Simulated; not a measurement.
# Geometry relaxation of Sn$_{8}$HO$_{17}$ (part 2 of 5)

Continued. System: Sn$_{8}$HO$_{17}$ (slab, 26 atoms in the cell). Method: DFT PBE, scalar-relativistic, plane waves, PAW, PAW set soft_1, spin-polarised; cutoff 420 eV, 2×2×1 k-mesh, Gaussian smearing of 0.05 eV, collinear spins. The structure derives from a Materials Project entry. The input holds or restrains some coordinates. It belongs to a series of runs on one base structure; here: end point A relaxed.

### What the program printed, continued
```
relax step  30: F+E_penalty+E_count = -57839.21211379 eV  Δ(F+E_penalty+E_count) = -1.052e-2 eV  max|allowed force component| = 2.076e-1 eV/Å  Δτ_max = 0.1955 Å  (12 SCF iters, dr2 threshold 3.57e-5 eV, accepted)
relax step  31: F+E_penalty+E_count = -57839.22263754 eV  Δ(F+E_penalty+E_count) = -1.052e-2 eV  max|allowed force component| = 2.810e-1 eV/Å  Δτ_max = 0.1951 Å  (11 SCF iters, dr2 threshold 2.10e-5 eV, accepted)
relax step  32: F+E_penalty+E_count = -57839.23109374 eV  Δ(F+E_penalty+E_count) = -8.456e-3 eV  max|allowed force component| = 4.450e-1 eV/Å  Δτ_max = 0.1910 Å  (12 SCF iters, dr2 threshold 3.84e-5 eV, accepted)
relax step  33: F+E_penalty+E_count = -57839.24602783 eV  Δ(F+E_penalty+E_count) = -1.493e-2 eV  max|allowed force component| = 4.258e-1 eV/Å  Δτ_max = 0.1939 Å  (12 SCF iters, dr2 threshold 1.00e-4 eV, accepted)
relax step  34: F+E_penalty+E_count = -57839.26245079 eV  Δ(F+E_penalty+E_count) = -1.642e-2 eV  max|allowed force component| = 4.283e-1 eV/Å  Δτ_max = 0.1935 Å  (10 SCF iters, dr2 threshold 1.00e-4 eV, accepted)
relax step  35: F+E_penalty+E_count = -57839.29156298 eV  Δ(F+E_penalty+E_count) = -2.911e-2 eV  max|allowed force component| = 2.658e-1 eV/Å  Δτ_max = 0.1944 Å  (11 SCF iters, dr2 threshold 1.00e-4 eV, accepted)
relax step  36: F+E_penalty+E_count = -57839.33025937 eV  Δ(F+E_penalty+E_count) = -3.870e-2 eV  max|allowed force component| = 3.118e-1 eV/Å  Δτ_max = 0.1949 Å  (14 SCF iters, dr2 threshold 2.72e-5 eV, accepted)
relax step  37: F+E_penalty+E_count = -57839.40779193 eV  Δ(F+E_penalty+E_count) = -7.753e-2 eV  max|allowed force component| = 4.688e-1 eV/Å  Δτ_max = 0.1949 Å  (14 SCF iters, dr2 threshold 3.74e-5 eV, accepted)
relax step  38: F+E_penalty+E_count = -57839.55396654 eV  Δ(F+E_penalty+E_count) = -1.462e-1 eV  max|allowed force component| = 9.539e-1 eV/Å  Δτ_max = 0.1947 Å  (13 SCF iters, dr2 threshold 1.00e-4 eV, accepted)
relax step  39: F+E_penalty+E_count = -57839.84921376 eV  Δ(F+E_penalty+E_count) = -2.952e-1 eV  max|allowed force component| = 1.687e0 eV/Å  Δτ_max = 0.1947 Å  (14 SCF iters, dr2 threshold 1.00e-4 eV, accepted)
relax step  40: F+E_penalty+E_count = -57840.35635657 eV  Δ(F+E_penalty+E_count) = -5.071e-1 eV  max|allowed force component| = 2.297e0 eV/Å  Δτ_max = 0.1949 Å  (12 SCF iters, dr2 threshold 1.00e-4 eV, accepted)
relax step  41: F+E_penalty+E_count = -57840.89670141 eV  Δ(F+E_penalty+E_count) = -5.403e-1 eV  max|allowed force component| = 1.306e0 eV/Å  Δτ_max = 0.1947 Å  (12 SCF iters, dr2 threshold 1.00e-4 eV, accepted)
relax step  42: F+E_penalty+E_count = -57841.04535425 eV  Δ(F+E_penalty+E_count) = -1.487e-1 eV  max|allowed force component| = 3.343e0 eV/Å  Δτ_max = 0.1947 Å  (10 SCF iters, dr2 threshold 1.00e-4 eV, accepted)
relax step  43: F+E_penalty+E_count = -57841.09800541 eV  Δ(F+E_penalty+E_count) = -5.265e-2 eV  max|allowed force component| = 3.138e0 eV/Å  Δτ_max = 0.1948 Å  (8 SCF iters, dr2 threshold 1.00e-4 eV, accepted)
relax step  44: F+E_penalty+E_count = -57841.31015755 eV  Δ(F+E_penalty+E_count) = -2.122e-1 eV  max|allowed force component| = 1.390e0 eV/Å  Δτ_max = 0.1916 Å  (9 SCF iters, dr2 threshold 1.00e-4 eV, accepted)
relax step  45: F+E_penalty+E_count = -57841.46376789 eV  Δ(F+E_penalty+E_count) = -1.536e-1 eV  max|allowed force component| = 8.375e-1 eV/Å  Δτ_max = 0.2000 Å  (10 SCF iters, dr2 threshold 1.00e-4 eV, accepted)
relax step  46: F+E_penalty+E_count = -57841.72608885 eV  Δ(F+E_penalty+E_count) = -2.623e-1 eV  max|allowed force component| = 1.306e0 eV/Å  Δτ_max = 0.1953 Å  (11 SCF iters, dr2 threshold 1.00e-4 eV, accepted)
relax step  47: F+E_penalty+E_count = -57841.97637568 eV  Δ(F+E_penalty+E_count) = -2.503e-1 eV  max|allowed force component| = 1.336e0 eV/Å  Δτ_max = 0.1950 Å  (10 SCF iters, dr2 threshold 1.00e-4 eV, accepted)
relax step  48: F+E_penalty+E_count = -57842.12116461 eV  Δ(F+E_penalty+E_count) = -1.448e-1 eV  max|allowed force component| = 8.279e-1 eV/Å  Δτ_max = 0.1948 Å  (8 SCF iters, dr2 threshold 1.00e-4 eV, accepted)
relax step  49: F+E_penalty+E_count = -57842.22694487 eV  Δ(F+E_penalty+E_count) = -1.058e-1 eV  max|allowed force component| = 4.824e-1 eV/Å  Δτ_max = 0.1930 Å  (8 SCF iters, dr2 threshold 1.00e-4 eV, accepted)
relax step  50: F+E_penalty+E_count = -57842.28492617 eV  Δ(F+E_penalty+E_count) = -5.798e-2 eV  max|allowed force component| = 4.592e-1 eV/Å  Δτ_max = 0.1964 Å  (8 SCF iters, dr2 threshold 7.90e-5 eV, accepted)
relax step  51: F+E_penalty+E_count = -57842.29768495 eV  Δ(F+E_penalty+E_count) = -1.276e-2 eV  max|allowed force component| = 3.764e-1 eV/Å  Δτ_max = 0.1758 Å  (8 SCF iters, dr2 threshold 7.16e-5 eV, accepted)
relax step  52: F+E_penalty+E_count = -57842.30822424 eV  Δ(F+E_penalty+E_count) = -1.054e-2 eV  max|allowed force component| = 1.817e-1 eV/Å  Δτ_max = 0.2000 Å  (7 SCF iters, dr2 threshold 9.52e-5 eV, accepted)
relax step  53: F+E_penalty+E_count = -57842.31429213 eV  Δ(F+E_penalty+E_count) = -6.068e-3 eV  max|allowed force component| = 4.206e-1 eV/Å  Δτ_max = 0.1526 Å  (8 SCF iters, dr2 threshold 7.70e-6 eV, accepted)
relax step  54: F+E_penalty+E_count = -57842.31401764 eV  Δ(F+E_penalty+E_count) = +2.745e-4 eV  max|allowed force component| = 3.353e-1 eV/Å  Δτ_max = 0.1456 Å  (8 SCF iters, dr2 threshold 4.12e-5 eV, rejected (line search))
relax step  55: F+E_penalty+E_count = -57842.31670844 eV  Δ(F+E_penalty+E_count) = -2.416e-3 eV  max|allowed force component| = 6.727e-2 eV/Å  Δτ_max = 0.0728 Å  (10 SCF iters, accepted)
relax step  56: F+E_penalty+E_count = -57842.31832643 eV  Δ(F+E_penalty+E_count) = -1.618e-3 eV  max|allowed force component| = 4.636e-2 eV/Å  Δτ_max = 0.0505 Å  (10 SCF iters, accepted)
relax step  57: F+E_penalty+E_count = -57842.31870530 eV  Δ(F+E_penalty+E_count) = -3.789e-4 eV  max|allowed force component| = 3.091e-2 eV/Å  Δτ_max = 0.0394 Å  (9 SCF iters, accepted)
preconditioner: auto → Resta (q_TF=auto, 2.199 Å⁻¹)  ε∞=2.2  [insulator: Δε(μ)=0.549 eV  Ē_g=17.570 eV  σ=0.050 eV  W_gap=1.00  n_scr=148 (ndim 8)  ℏωp=19.4 eV  f_vac=0.514  D(μ)=0.00/eV (n_scr^D=0)  ε∞_Penn≈2.2  vacuum switching on, ρ_ref=2.2e-2 e/Å³]
spin=Collinear: Resta preconditioning applied to the charge; magnetization (m = ρ↑ − ρ↓) channel mixes plain (no charge-response kernel on spin).
relax step  58: F+E_penalty+E_count = -57842.31933757 eV  Δ(F+E_penalty+E_count) = -6.323e-4 eV  max|allowed force component| = 2.927e-2 eV/Å  Δτ_max = 0.1159 Å  (10 SCF iters, accepted)
```

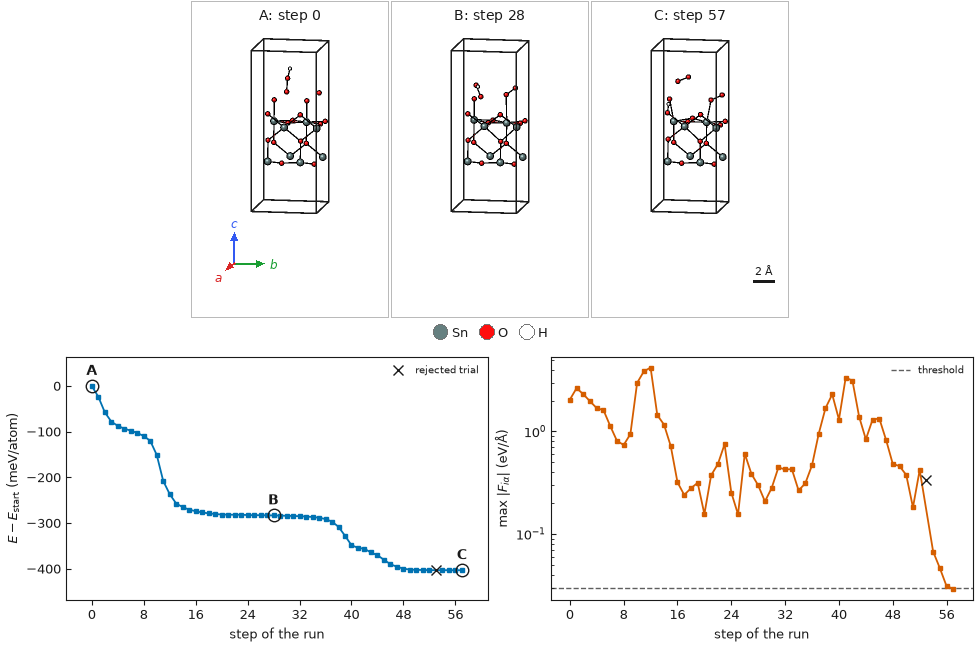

*Frames of the restrained relaxation (ball-and-stick view of the cell of the calculation, with the vacuum cut short (origin shifted), seen slightly off an axis) above the curves, on which the letters mark them (the first geometry is step 0 here and step 1 in the log).*

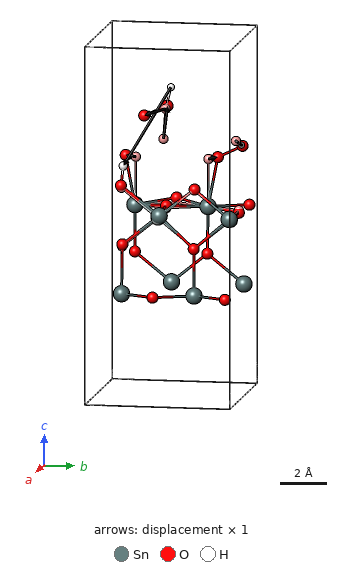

*Start (faint) and end (solid) with the displacements as black arrows, at true length (ball-and-stick view of the cell of the calculation, with the vacuum cut short (origin shifted), seen slightly off an axis).*

The largest move is that of H26, 4.06 Å. Largest moves by element: H 4.06 Å, O 1.82 Å, Sn 0.13 Å. The lattice vectors keep their values. Among the contacts that change: O24–H26 4.976 → 0.974 Å, O9–O10 2.972 → 1.354 Å, O10–O21 2.972 → 1.374 Å, O25–H26 0.977 → 2.402 Å. New near contacts form: O10–O21 (2.97 → 1.37 Å), O24–H26 (4.98 → 0.97 Å), O9–O10 (2.97 → 1.35 Å). Near contacts open: O25–H26 (0.98 → 2.40 Å). Among the angles that change: O18–Sn20–O21 180.0° → 169.3°, O6–Sn8–O9 180.0° → 169.5°, O11–Sn20–O21 89.6° → 81.1°. Over 57 geometry steps the energy falls by 403 meV per atom. Largest force component left free by the constraints: 2 eV/Å at the start, 0.029 eV/Å at the end. The line search rejected the trial step at point 53 (counted from 0) and went back. (Atoms are counted from 1 in the order of the input.)

```
NSCF: frozen V_eff on 4 k-points
the band table was solved once a step of the walk had ended and its energy, with any forces and stress, was formed, with the checks that follow a solve (5871 applications of the Hamiltonian). They found nothing against the state; the energy, forces and stress were not computed again (output.eigenvalues in the input reference)
WARN: The output density's exchange-correlation potential varies sharply where the density is thin. Do not read a vacuum level from v_tot or v_xc, or from such a field of the output density. On a cell that repeats whose density bears no net charge and no dipole along the vacuum's axis use v_es (v_loc + v_h of the components); under efield.dipole_correction with no amplitude use v_es + v_field, which holds any external_charges[].barrier, or the levels of the report's work_function block, which leave it out; under a non-zero efield.amplitude the vacuum is tilted and has no level; on a cell that repeats and bears such a dipole with no correction it is tilted too, and efield.dipole_correction with no amplitude gives each side of its ramp a level where efield: is served; in a cell that repeats whose density bears a net charge (total_charge, or a fill off its count) it is curved and has none; of a slab under crystal.periodic whose density bears no net charge use v_es, which has a level on each side, short of where the two are joined; of another it falls or rises all the way out and has none; of a slab beside external_charges read slab_vacuum_level instead, which it has where they leave it neutral. The grid or the basis barely resolves most such structure, and the values can differ between equally converged runs; as a rule a tighter scf.convergence.dr2_threshold does not remove it. Where the density itself ripples (under the LDA too) a higher basis.ecutwfc lessens it. The files hold the spikes' plane waves up to the density's cutoff. Files: v_tot_of_output_density and the like, and their columns of v_z.tsv (output.write_potential); v_xc_of_output_density and the like, and their columns of v_comp_z.tsv (output.write_potential_components). Measured: with its Gaussian average of σ = 0.25 Å subtracted twice, the exchange-correlation potential is over 0.1 eV at 2445 of the grid points where the equally averaged density (valence and model cores) is under 1e-3 e/Å³, and 0.977 eV at the most among them, at an averaged density of 1.5e-6 e/Å³. The input density's (outcome.potential() and, of a run that writes arrays, v_tot and v_xc) is over 0.1 eV, so measured, at 2458 points of its own thin density, 0.970 eV at the most. See output.write_potential in the manual, Limitations
Magnetization: 1.0000 μB (108.0000 up, 107.0000 down)
Absolute magnetization: 3.0979 μB (∫|ρ↑−ρ↓|, with the PAW one-centre terms)
Spin contamination: 1.0064 ħ² per cell (⟨S²⟩ above its minimum at these occupations)
Per-site moments (μB) at R_I (Å): [(4.586507927374893e-6, 0.8630577946170787), (-5.330061704489609e-6, 0.8573893790364697), (-0.0006936585814315719, 0.8573893790364697), (-0.0006573431917889925, 0.854574559726875), (-2.425951622658187e-5, 0.863057660735918), (-0.0005588749576656447, 0.8630577946170785), (-4.281509466295321e-5, 0.8305119416470723), (-0.001362217997895999, 0.8592652293136936), (-0.18754561650800303, 0.558601783587282), (-0.2707882078659426, 0.558601783587282), (-0.011696683499365347, 0.856572449784494), (-0.004862714493162941, 0.8288630129965495), (-2.2726412493846294e-7, 0.8630577946170785), (6.786517955776114e-6, 0.863057660735918), (-0.0009596831893076276, 0.8713604719437542), (0.0011076098587743976, 0.8591762379987757), (-0.00010836355182299075, 0.8630576607359179), (-0.0006168291672801931, 0.8568774713006665), (-1.8090331702552335e-5, 0.8288630129965495), (-0.0004712646761993386, 0.854574559726875), (-0.17965353081653837, 0.5669261422451497), (0.5721120414394838, 0.5023404965820004), (-0.009551900972534827, 0.8607837834202768), (0.0003622016389020032, 0.4019091257494229), (0.5490507145814975, 0.5023404965820004), (9.490336346904957e-5, 0.4019091257494229)]
Free energy (F): -57842.319338 eV
Harris-Foulkes:  -57842.319338 eV  (|F-HF|=3.03e-9)
Internal energy: -57842.319338 eV  (E = F + TS)
E sigma→0 (E₀):  -57842.319338 eV
Fermi energy:    0.829820 eV
--- Per-component energies (eV) ---
  E_band       = -2570.505078
  E_kinetic    = 4207.186130
  E_local      = -103115.255293  (includes V_loc(G=0)·N_el)
  E_nonlocal   = 2055.303492
  E_hartree    = 49903.218796
  E_xc         = -2215.910754
  E_vxc        = -2184.583068  (∫ρ·V_xc dr)
  E_paw        = -37733.217790  (= ΣΔE_a)
  E_vpaw       = -3339.610223  (= ΣTr[D̂ρ^β])
  E_aug_tail   = 0.014433  (compensation charges beyond the density's cutoff)
  E_ewald      = 29056.341647
  E_smearing   = -0.000000  (= −TS)
  E_closure    = -0.000000  (closes the sum)
  Σ components = -57842.319338   (vs F -57842.319338, Δ=0.00e0)
--- Forces (eV/Å), atoms counted from 1 ---
  atom   1  Sn     0.29623494    -0.01312929    -0.56960958
  atom   2  Sn    -0.62072171    -0.05098645    -0.16899820
[...]
  atom   3  O      0.00400738    -0.00261525     0.00322681
  atom   4  O     -0.00221045    -0.00072041    -0.00419867
  atom   5  O      0.19855672     0.14111636    -0.24994521
  atom   6  O     -0.02387304    -0.22575401     0.76472829
  atom   7  Sn     0.00591982    -0.00608399    -0.00742764
  atom   8  Sn    -0.00514380    -0.01150665     0.00406803
  atom   9  O      0.00697318     0.02733415    -0.00233318
  atom  10  O      0.00236750    -0.02927100     0.01526999
  atom  11  O     -0.00038712     0.00072305     0.00221732
  atom  12  O     -0.00262845     0.00326406     0.01353296
  atom  13  Sn     0.31012865     0.01319680    -0.67710200
  atom  14  Sn    -0.41784707     0.05665417     0.61927982
  atom  15  O     -0.00176305    -0.00123547    -0.00305574
  atom  16  O     -0.00058049     0.00332736     0.00323294
  atom  17  O      0.23329596    -0.14217430    -0.28738810
  atom  18  O      0.01571932     0.21688845     0.56593107
  atom  19  Sn     0.00193616     0.00517429    -0.01489949
  atom  20  Sn    -0.00073192     0.01049988    -0.00509312
  atom  21  O     -0.00771569     0.00286512    -0.01201665
  atom  22  O     -0.00921985     0.01341236     0.00057211
  atom  23  O      0.00684213    -0.00262248    -0.00069227
  atom  24  O     -0.00655408     0.00723776     0.02498316
  atom  25  O      0.01056609    -0.00935133    -0.00216936
  atom  26  H      0.00683682    -0.00629362    -0.01216385
  max |Σ_I F_I| component: 5.06e-5 eV/Å
--- Band table (eV; the first three rows and the last of 8) ---
  k-point 0 ↑: bands = ["-26.4282", "-24.5889", "-21.3603", "-21.3324", "-20.9979", "-20.9605", "-20.8037", "-20.7207", "-20.6966", "-20.6514", "-20.6485", "-20.5809", "-20.5535", "-20.5297", "-20.5011", "-20.4960", "-20.4414", "-20.3184", "-20.2677", "-20.2344", "-20.2195", "-20.1776", "-20.1568", "-20.1297", "-20.0535", "-20.0495", "-19.9587", "-19.9550", "-19.9342", "-19.9126", "-19.9069", "-19.8904", "-19.8824", "-19.8493", "-19.8401", "-19.8210", "-19.7928", "-19.7849", "-19.7312", "-19.7286", "-19.6963", "-19.6298", "-19.1086", "-18.8826", "-18.3261", "-17.4749", "-17.4112", "-17.3774", "-17.1915", "-16.7486", "-16.6505", "-16.5903", "-16.3020", "-16.1030", "-15.2633", "-14.3578", "-13.0732", "-8.6066", "-7.8262", "-7.5750", "-7.2955", "-7.1710", "-7.1332", "-6.9962", "-6.6726", "-6.5343", "-6.3661", "-6.2418", "-6.1946", "-5.8168", "-5.5848", "-4.8256", "-4.6383", "-4.1353", "-4.0599", "-3.9324", "-3.7658", "-3.6508", "-3.3610", "-3.2828", "-3.1999", "-2.8608", "-2.8034", "-2.7658", "-2.6478", "-2.3713", "-2.2058", "-2.1525", "-2.0287", "-2.0176", "-1.9257", "-1.7712", "-1.7018", "-1.6346", "-1.5383", "-1.4764", "-1.3929", "-1.2622", "-1.2009", "-1.0486", "-0.9773", "-0.7956", "-0.6034", "-0.5812", "-0.2090", "-0.0421", "0.2010", "0.3558", "1.1278", "2.0169", "2.8737", "2.9279", "3.9018", "3.9274", "4.2713", "4.4499", "4.6593", "4.9918", "5.2045", "5.3448", "5.6968", "5.7115", "5.8382", "6.1753", "6.7555", "7.0565", "7.2338", "7.4438", "7.5557", "7.8172", "7.9638", "8.1196", "8.4764", "8.6109"]
```

The PBE relaxation behind this (26 atoms in its input) took 21 min (wall time) on 4 threads of Arm Neoverse V2, with a peak memory of 3.1 GiB. Command: `dft run input.yaml --threads 4 --pin off --max-ram 10240MiB --backend cpu --events-out ev --progress --plain --runs-dir out`. The host was shared, and the program was a development build.
